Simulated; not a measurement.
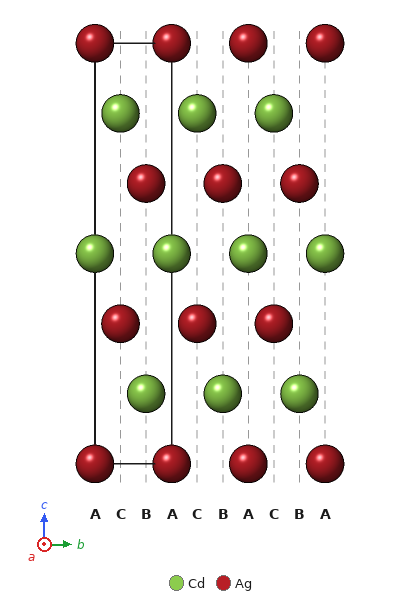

The picture looks along a close-packed row of the hexagonal mesh; c points upwards. The dashed lines mark the three columns A (0, 0), B (1/3, 2/3) and C (2/3, 1/3). The sequence starts with the first layer at or above the cell's origin.

CdAg (space group R-3m, No. 166). Coordinates: the input geometry of an electronic-structure calculation (not necessarily at equilibrium).

Question: Give the sequence of layers in one repeat, with element and column.

Answer: Ag(A) – Cd(B) – Ag(C) – Cd(A) – Ag(B) – Cd(C) (six layers in 14.35 Å).

Question: Taking all atoms as equal spheres, what packing is it?

Answer: As equal spheres, ABCABC: cubic close packing.

Time and hardware: the r2SCAN single point behind this (2 atoms in its input) was stopped at its time limit after 47 s of wall time on one thread (processor not recorded). The program was a development build.
